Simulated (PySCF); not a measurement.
## Electronic-structure run, with input and output: Al

System: Al (Fm-3m, 1 atom in the cell).
Method: Kohn-Sham DFT of a periodic cell in Gaussian orbitals, PBE, gth-dzv/gth-pbe, no spin polarisation (PySCF 2.14.0).

The structure derives from an entry of the Crystallography Open Database.

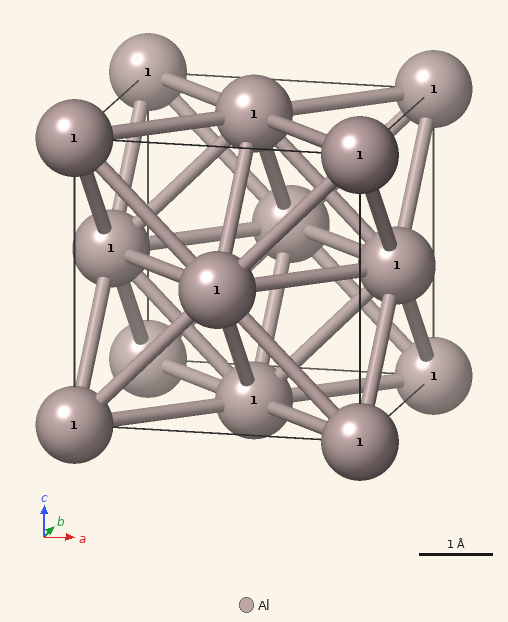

Fig. 1: The structure as given in the input (ball-and-stick view of the cell 4 times as large as that of the calculation, set on its symmetry axes, seen slightly off an axis; atoms are numbered from 1 in the order of the input). Near neighbours in the crystal (not all of them lie inside the picture): Al has 12 Al at 2.86 Å.

Input
```python
import json
import numpy as np
from pyscf.pbc import gto, scf, dft, df

cell = gto.Cell()
cell.basis = 'gth-dzv'
cell.pseudo = 'gth-pbe'
cell.fromfile('Al.cif')
cell.ke_cutoff = 50  # hartree
cell.exp_to_discard = 0.02
cell.precision = 1e-08
cell.space_group_symmetry = True
cell.symmorphic = False
cell.max_memory = 5040  # MB
cell.verbose = 4
cell.build()

res = {}
kpts = cell.make_kpts([4, 4, 4], space_group_symmetry=True, time_reversal_symmetry=True)
cell.space_group_symmetry = False  # the mesh holds the operations; no search on the supercells of the integral code
mf = dft.KRKS(cell, kpts, xc='pbe')
mf = mf.multigrid_numint()
mf = mf.smearing(sigma=0.00183747, method='fermi')  # hartree
mf.conv_tol = 1e-07
mf.max_cycle = 60

mf.kernel()
res.update(converged=bool(mf.converged), e_tot=mf.e_tot, nelec=cell.nelectron, nao=cell.nao, mesh=list(map(int, cell.mesh)), a=cell.lattice_vectors().tolist(), coords=cell.atom_coords().tolist(),
           mo_energy=[np.real(x).tolist() for x in mf.mo_energy], mo_occ=[np.real(x).tolist() for x in mf.mo_occ])
res.update(e_free=mf.e_free, e_zero=mf.e_zero)
res.update(kpts=kpts.kpts_scaled_ibz.tolist(), weights=kpts.weights_ibz.tolist())
res['parts'] = {k: float(np.real(v)) for k, v in mf.scf_summary.items() if np.isscalar(v)}
json.dump(res, open('results.json', 'w'))
if not mf.converged:
    raise SystemExit('SCF not converged')

print('levels (eV)')
for i, kp in enumerate(res['kpts'][:40]):
    print('k %7.4f %7.4f %7.4f  ' % tuple(kp), ' '.join('%.3f' % (x * 27.211386) for x in res['mo_energy'][i][:7]))

mf = mf.to_khf()  # unfold to the whole mesh
kpts = mf.kpts
# Mulliken populations
dm, s = np.asarray(mf.make_rdm1()), np.asarray(mf.get_ovlp())
sites = cell.aoslice_by_atom()[:, 2:]
tot = np.einsum('kij,kji->i', dm, s).real / len(kpts)
res['mulliken'] = [cell.atom_charge(i) - tot[a0:a1].sum() for i, (a0, a1) in enumerate(sites)]
print('Mulliken charges', np.round(res['mulliken'], 5))

scaled = np.array([[0.0, 0.0, 0.0], [0.1, 0.0, 0.1], [0.2, 0.0, 0.2], [0.3, 0.0, 0.3], [0.4, 0.0, 0.4], [0.5, 0.0, 0.5], [0.5, 0.125, 0.625], [0.5, 0.25, 0.75], [0.375, 0.375, 0.75], [0.3125, 0.3125, 0.625], [0.25, 0.25, 0.5], [0.1875, 0.1875, 0.375], [0.125, 0.125, 0.25], [0.0625, 0.0625, 0.125], [0.0, 0.0, 0.0], [0.1, 0.1, 0.1], [0.2, 0.2, 0.2], [0.3, 0.3, 0.3], [0.4, 0.4, 0.4], [0.5, 0.5, 0.5], [0.53125, 0.4375, 0.53125], [0.5625, 0.375, 0.5625], [0.59375, 0.3125, 0.59375], [0.625, 0.25, 0.625], [0.5625, 0.25, 0.6875], [0.5, 0.25, 0.75], [0.5, 0.3, 0.7], [0.5, 0.35, 0.65], [0.5, 0.4, 0.6], [0.5, 0.45, 0.55], [0.5, 0.5, 0.5], [0.475, 0.475, 0.55], [0.45, 0.45, 0.6], [0.425, 0.425, 0.65], [0.4, 0.4, 0.7], [0.375, 0.375, 0.75], [0.625, 0.25, 0.625], [0.583333, 0.166667, 0.583333], [0.541667, 0.083333, 0.541667], [0.5, 0.0, 0.5]])  # GXWKGLUWLK,UX
e_kn = mf.get_bands(cell.get_abs_kpts(scaled))[0]
res.update(band_k=np.asarray(scaled).tolist(), bands=np.asarray(e_kn).real.tolist())
for kp, e in zip(scaled, np.asarray(e_kn).real):
    print('k %7.4f %7.4f %7.4f  ' % tuple(kp), ' '.join('%8.3f' % (x * 27.211386) for x in e[:8]))
res['done'] = True
json.dump(res, open('results.json', 'w'))
```

File Al.cif
```
data_Al
_cell_length_a 2.86350669
_cell_length_b 2.86350669
_cell_length_c 2.86350669
_cell_angle_alpha 60.00000000
_cell_angle_beta 60.00000000
_cell_angle_gamma 60.00000000
_space_group_name_H-M_alt 'P1'
_space_group_name_Hall 'P 1'
_space_group_IT_number 1
loop_
_space_group_symop_operation_xyz
'x,y,z'
loop_
_atom_site_label
_atom_site_type_symbol
_atom_site_symmetry_multiplicity
_atom_site_Wyckoff_symbol
_atom_site_fract_x
_atom_site_fract_y
_atom_site_fract_z
_atom_site_occupancy
Al1 Al 1 a 0.0000000000 0.0000000000 0.0000000000 1
```

Run on 4 threads of Arm Neoverse V2, 24 GiB of memory available, shared host.

Command:
```bash
OMP_NUM_THREADS=4 python -u run.py > log
```

The program's output
```
UserWarning: Electron number 3 and spin 0 are not consistent in cell

  warnings.warn('Electron number %d and spin %d are not consistent '
Discarded 0 diffused primitive functions, 0 contracted functions
time reversal: False
k-points in IBZ                         weights
  0:  0.000000,  0.000000,  0.000000    1/64
  1:  0.500000,  0.500000,  0.000000    3/64
  2:  0.500000,  0.500000,  0.500000    4/64
  3:  0.750000,  0.500000,  0.250000    6/64
  4:  0.750000,  0.750000,  0.000000    6/64
  5:  0.750000,  0.750000,  0.250000    24/64
  6:  0.750000,  0.750000,  0.500000    12/64
  7:  0.750000,  0.750000,  0.750000    8/64

******** <class 'pyscf.pbc.scf.smearing.SmearingKsymAdaptedKRKS'> ********
method = SmearingKsymAdaptedKRKS
initial guess = minao
damping factor = 0
level_shift factor = 0
DIIS = <class 'pyscf.scf.diis.CDIIS'>
diis_start_cycle = 1
diis_space = 8
diis_damp = 0
SCF conv_tol = 1e-07
SCF conv_tol_grad = None
SCF max_cycles = 60
direct_scf = True
direct_scf_tol = 1e-13

******** PBC SCF flags ********
N kpts (BZ) = 64
N kpts (IBZ) = 8
Exchange divergence treatment (exxdiv) = ewald
    madelung (= occupied orbital energy shift) = 0.1497801347946644
    Total energy shift due to Ewald probe charge = -1/2 * Nelec*madelung = -0.224670202192
DF object = <pyscf.pbc.df.fft.FFTDF object>
XC functionals = pbe
small_rho_cutoff = 0
Uniform grid, mesh = [19 19 19]
Set gradient conv threshold to 0.000316228
nelec by numeric integration = 2.9991804388076893
init E= -2.24258100956359
kpt 0: 3 small eigenvectors of overlap matrix removed
kpt 2: 2 small eigenvectors of overlap matrix removed
kpt 4: 3 small eigenvectors of overlap matrix removed
kpt 5: 1 small eigenvectors of overlap matrix removed
kpt 6: 1 small eigenvectors of overlap matrix removed
kpt 7: 2 small eigenvectors of overlap matrix removed
    sigma = 0.00183747  Optimized mu = 0.275647992829  entropy = 0.392343403303
nelec by numeric integration = 3.000000000000206
    Total E(T) = -2.04386216460344  Free energy = -2.0445830838367  E0 = -2.04422262422007
cycle= 1 E= -2.04386216460344  delta_E= 0.199  |g|= 0.00851  |ddm|=  359
    sigma = 0.00183747  Optimized mu = 0.275514003434  entropy = 0.392304824075
nelec by numeric integration = 3.0000000000002047
    Total E(T) = -2.04386981220217  Free energy = -2.04459066054726  E0 = -2.04423023637472
cycle= 2 E= -2.04386981220217  delta_E= -7.65e-06  |g|= 0.000175  |ddm|= 18.5
    sigma = 0.00183747  Optimized mu = 0.275519798565  entropy = 0.392310884466
nelec by numeric integration = 3.0000000000002056
    Total E(T) = -2.04386980663615  Free energy = -2.04459066611703  E0 = -2.04423023637659
cycle= 3 E= -2.04386980663615  delta_E= 5.57e-09  |g|= 3.51e-06  |ddm|= 0.425
    sigma = 0.00183747  Optimized mu = 0.27551966397  entropy = 0.392310771087
nelec by numeric integration = 3.0000000000002047
    Total E(T) = -2.04386980684552  Free energy = -2.04459066611807  E0 = -2.0442302364818
Extra cycle  E= -2.04386980684552  delta_E= -2.09e-10  |g|= 8.18e-08  |ddm|= 0.00634
converged SCF energy = -2.04386980684552
levels (eV)
k  0.0000  0.0000  0.0000   -3.183 22.343 22.343 22.343 67.625 27211386000000000061346192293888.000 27211386000000000061346192293888.000
k  0.5000  0.5000  0.0000   5.000 7.044 13.510 13.510 33.616 42.495 42.495
k  0.5000  0.5000  0.5000   3.320 3.939 19.578 19.578 33.353 59.751 27211386000000000061346192293888.000
k  0.7500  0.5000  0.2500   7.226 7.226 8.403 9.183 24.877 30.511 30.511
k  0.7500  0.7500  0.0000   -0.924 16.519 16.519 17.630 58.737 27211386000000000061346192293888.000 27211386000000000061346192293888.000
k  0.7500  0.7500  0.2500   2.988 7.430 12.100 15.770 24.478 38.818 57.574
k  0.7500  0.7500  0.5000   1.311 9.411 11.116 19.058 25.087 29.742 65.195
k  0.7500  0.7500  0.7500   -1.488 11.977 20.662 20.662 29.531 65.101 27211386000000000061346192293888.000
Mulliken charges [-0.]
nelec by numeric integration = 3.0000000000002047
k  0.0000  0.0000  0.0000     -3.183   22.343   22.343   22.343   67.625 27211386000000000061346192293888.000 27211386000000000061346192293888.000 27211386000000000061346192293888.000
k  0.1000  0.0000  0.1000     -2.824   20.745   20.745   21.638   66.893 27211386000000000061346192293888.000 27211386000000000061346192293888.000 27211386000000000061346192293888.000
k  0.2000  0.0000  0.2000     -1.741   17.803   17.803   19.425   62.947 27211386000000000061346192293888.000 27211386000000000061346192293888.000 27211386000000000061346192293888.000
k  0.3000  0.0000  0.3000      0.076   15.405   15.479   15.479   53.252 27211386000000000061346192293888.000 27211386000000000061346192293888.000 27211386000000000061346192293888.000
k  0.4000  0.0000  0.4000      2.578   10.206   13.859   13.859   29.521   40.290   40.290   54.054
k  0.5000  0.0000  0.5000      5.000    7.044   13.510   13.510   33.616   42.495   42.495   45.651
k  0.5000  0.1250  0.6250      5.562    7.160    9.975   11.325   21.545   21.618   40.607   64.714
k  0.5000  0.2500  0.7500      7.226    7.226    8.403    9.183   24.877   30.511   30.511   65.013
k  0.3750  0.3750  0.7500      6.117    6.770    7.997   14.582   23.998   34.482   37.966   55.143
k  0.3125  0.3125  0.6250      3.814    7.495    9.256   16.811   24.491   33.251   61.639 27211386000000000061346192293888.000
k  0.2500  0.2500  0.5000      1.311    9.411   11.116   19.058   25.087   29.742   65.195 27211386000000000061346192293888.000
k  0.1875  0.1875  0.3750     -0.652   11.867   13.475   21.126   26.810   27.298   66.873 27211386000000000061346192293888.000
k  0.1250  0.1250  0.2500     -2.061   14.868   16.313   22.208   25.716   29.060   67.677 27211386000000000061346192293888.000
k  0.0625  0.0625  0.1250     -2.902   20.554   20.939   22.389   67.151 27211386000000000061346192293888.000 27211386000000000061346192293888.000 27211386000000000061346192293888.000
k  0.0000  0.0000  0.0000     -3.183   22.343   22.343   22.343   67.625 27211386000000000061346192293888.000 27211386000000000061346192293888.000 27211386000000000061346192293888.000
k  0.1000  0.1000  0.1000     -2.913   20.091   21.959   21.959   67.184 27211386000000000061346192293888.000 27211386000000000061346192293888.000 27211386000000000061346192293888.000
k  0.2000  0.2000  0.2000     -2.100   14.020   21.103   21.103   28.712   66.182 27211386000000000061346192293888.000 27211386000000000061346192293888.000
k  0.3000  0.3000  0.3000     -0.740   10.066   20.277   20.277   30.486   63.816 27211386000000000061346192293888.000 27211386000000000061346192293888.000
k  0.4000  0.4000  0.4000      1.161    6.615   19.751   19.751   32.423   61.095 27211386000000000061346192293888.000 27211386000000000061346192293888.000
k  0.5000  0.5000  0.5000      3.320    3.939   19.578   19.578   33.353   59.751 27211386000000000061346192293888.000 27211386000000000061346192293888.000
k  0.5312  0.4375  0.5312      3.532    4.120   17.948   18.902   31.518   59.893 27211386000000000061346192293888.000 27211386000000000061346192293888.000
k  0.5625  0.3750  0.5625      4.160    4.613   13.402   17.434   24.728   35.293   61.538 27211386000000000061346192293888.000
k  0.5938  0.3125  0.5938      5.188    5.597   10.146   16.029   24.434   36.052   58.902 27211386000000000061346192293888.000
k  0.6250  0.2500  0.6250      6.117    6.770    7.997   14.582   23.998   34.482   37.966   55.143
k  0.5625  0.2500  0.6875      6.396    6.982    8.035   11.632   22.490   27.629   35.513   64.826
k  0.5000  0.2500  0.7500      7.226    7.226    8.403    9.183   24.877   30.511   30.511   65.013
k  0.5000  0.3000  0.7000      6.125    6.377    9.849   10.355   24.158   30.717   31.835   64.892
k  0.5000  0.3500  0.6500      4.922    5.263   12.081   12.437   22.974   30.788   34.599   64.592
k  0.5000  0.4000  0.6000      4.038    4.417   14.660   14.878   22.094   29.523   37.082   64.269
k  0.5000  0.4500  0.5500      3.501    4.093   18.249   18.903   31.760   59.885 27211386000000000061346192293888.000 27211386000000000061346192293888.000
k  0.5000  0.5000  0.5000      3.320    3.939   19.578   19.578   33.353   59.751 27211386000000000061346192293888.000 27211386000000000061346192293888.000
k  0.4750  0.4750  0.5500      3.456    4.054   18.508   19.131   32.092   59.866 27211386000000000061346192293888.000 27211386000000000061346192293888.000
k  0.4500  0.4500  0.6000      3.859    4.312   14.822   18.053   24.850   34.943   62.279 27211386000000000061346192293888.000
k  0.4250  0.4250  0.6500      4.525    4.969   12.042   16.832   24.604   35.561   60.635 27211386000000000061346192293888.000
k  0.4000  0.4000  0.7000      5.435    5.824    9.566   15.798   24.373   36.304   58.218 27211386000000000061346192293888.000
k  0.3750  0.3750  0.7500      6.117    6.770    7.997   14.582   23.998   34.482   37.966   55.143
k  0.6250  0.2500  0.6250      6.117    6.770    7.997   14.582   23.998   34.482   37.966   55.143
k  0.5833  0.1667  0.5833      5.499    7.199    9.273   13.989   22.394   37.988   41.484   50.213
k  0.5417  0.0833  0.5417      5.125    6.885   11.699   13.630   19.747   41.151   44.448   46.681
k  0.5000  0.0000  0.5000      5.000    7.044   13.510   13.510   33.616   42.495   42.495   45.651
```

Results in brief

| quantity | value |
| --- | --- |
| outcome | converged |
| space group (tolerance 0.01 Å) | Fm-3m (225) |
| electrons treated | 3 |
| free energy | −55.6361 eV |
| total energy | −55.6165 eV |
| Fermi energy of the self-consistent step | 7.497 eV |
| gap on the k-point mesh | none (metallic) |
| wall time | 13 s (CPU time 32 s) |
| peak memory | 2.9 GiB |

Remarks

Points of doubt noted for this run: coarse mesh. The k-point mesh may be coarse for a cell of this size, so the results may not be converged.
